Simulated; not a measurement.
# Mg₈HO₈ (cell charge +1, with a compensating background) (cell with a defect): what the fields show

The calculation's input:

```
crystal:
  lattice:
    - [-4.2140464022, 0.0, 4.2140464022]
    - [-4.2140464022, -4.2140464022, 0.0]
    - [0.0, -4.2140464022, 4.2140464022]
  atoms:
    - { symbol: Mg, position: [0.0, 0.5, 0.5] }
    - { symbol: Mg, position: [0.0, 0.0, 0.5] }
    - { symbol: Mg, position: [0.0, 0.5, 0.0] }
    - { symbol: Mg, position: [0.0, 0.0, 0.0] }
    - { symbol: Mg, position: [0.5, 0.5, 0.5] }
    - { symbol: Mg, position: [0.5, 0.0, 0.5] }
    - { symbol: Mg, position: [0.5, 0.5, 0.0] }
    - { symbol: Mg, position: [0.5, 0.0, 0.0] }
    - { symbol: O, position: [0.25, 0.75, 0.25] }
    - { symbol: O, position: [0.25, 0.25, 0.25] }
    - { symbol: O, position: [0.25, 0.75, 0.75] }
    - { symbol: O, position: [0.25, 0.25, 0.75] }
    - { symbol: O, position: [0.75, 0.75, 0.25] }
    - { symbol: O, position: [0.75, 0.25, 0.25] }
    - { symbol: O, position: [0.75, 0.75, 0.75] }
    - { symbol: O, position: [0.75, 0.25, 0.75] }
    - { symbol: H, position: [0.1189039606, 0.6319761096, 0.139879525] }
total_charge: 1
basis:
  ecutwfc: 420
  xc_grid: 2
kpoints:
  mp_grid: { grid: [2, 2, 2], shift: [0.0, 0.0, 0.0] }
hamiltonian:
  xc: pbesol
scf:
  occupations: { method: gaussian, width: 0.02 }
output:
  forces: true
  stress: false
  eigenvalues: true
  write_density: true
  write_potential: true
  elf: true
  volumetric_format: npy
relax:
  adjacent_minimum: "off"
  f_tol: 0.02
  max_steps: 60
```

Command:

```sh
dft run input.yaml --threads 4 --pin off --max-ram 10240MiB --backend cpu --events-out ev --progress --plain --runs-dir out
```

The fields are those of the run's last geometry, not of the input's.

These are results of an electronic-structure code, DFT PBEsol, scalar-relativistic, plane waves, PAW, not measurements.

Core electrons are frozen (PAW), and the valence fields are smoothed inside the atomic spheres.

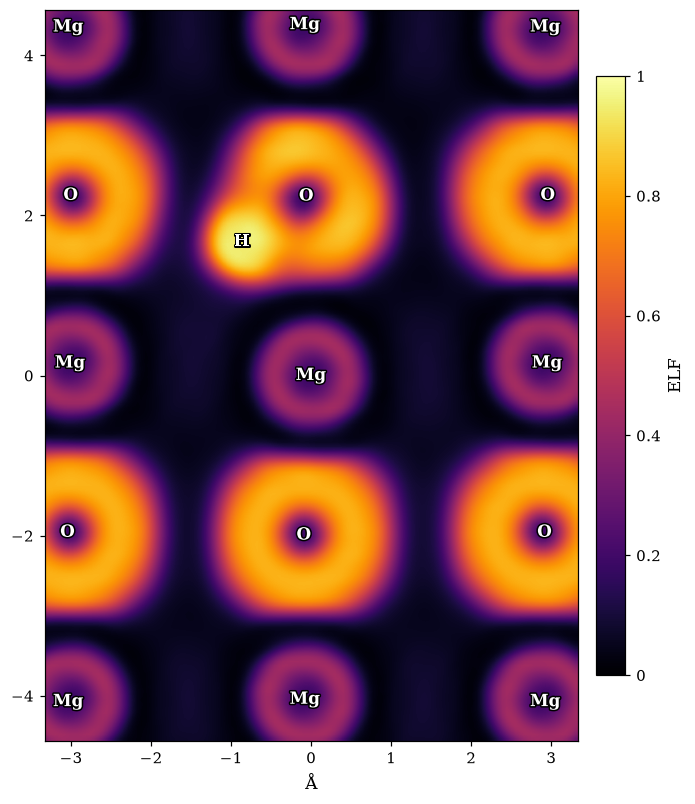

Figure 1. Electron localisation function on the (11̄0) plane of the calculation cell.

Interpret the plot.

Answer. The plane passes through Mg, O and H nuclei. O–H (0.99 Å): the ELF climbs to about 0.95 towards the hydrogen, as it does in any bond to H; an ordinary covalent bond to hydrogen. Mg–O (2.00 Å): the ELF peaks at about 0.85 in the valence shell of O, 0.6 Å from its nucleus, and is about 0.35 at the midpoint; a closed-shell, largely ionic contact. Mg–O (2.05 Å): the ELF peaks at about 0.85 in the valence shell of O, 0.6 Å from its nucleus, and is about 0.30 at the midpoint: an ionic contact with no shared pair. Mg–O (2.09 Å): the ELF peaks at about 0.85 in the valence shell of O, 0.6 Å from its nucleus, and is about 0.30 at the midpoint; a closed-shell, largely ionic contact. Mg–O (2.14 Å): the ELF peaks at about 0.85 in the valence shell of O, 0.6 Å from its nucleus, and is about 0.30 at the midpoint; an ionic contact with no shared pair.

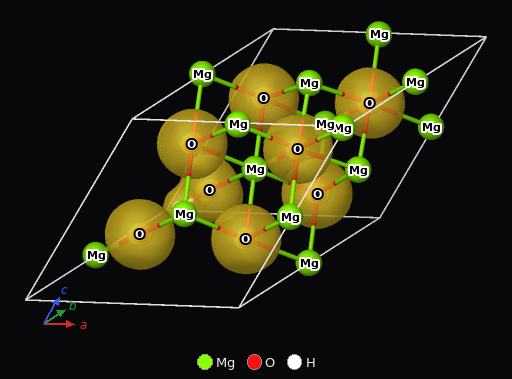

Figure 2. Isosurface of the ELF at 0.65 (yellow), seen at an oblique angle. Core shells and regions of very low density are left out. Sticks mark near contacts.

Where are the electrons localised?

Answer. The ELF exceeds this value in seven regions wrapped around O (the valence shell of each) and one joined region spread over several atoms (H, O), in which their bonds and any lone pairs are merged, counted in one cell of 17 atoms. Regions shared between cells count once.

Does the calculation give a band gap?

Answer. It is gapped, with a Kohn–Sham gap of 4.1 eV at the computed k-points (the band edges may lie off the mesh, which would make the gap smaller).

Time and hardware: the PBEsol relaxation behind this (17 atoms in its input) took 16 s of wall time on 4 threads of virtual AMD Turin (Zen 5), with a peak memory of 0.62 GiB. The host was shared with other jobs. The program was a development build.
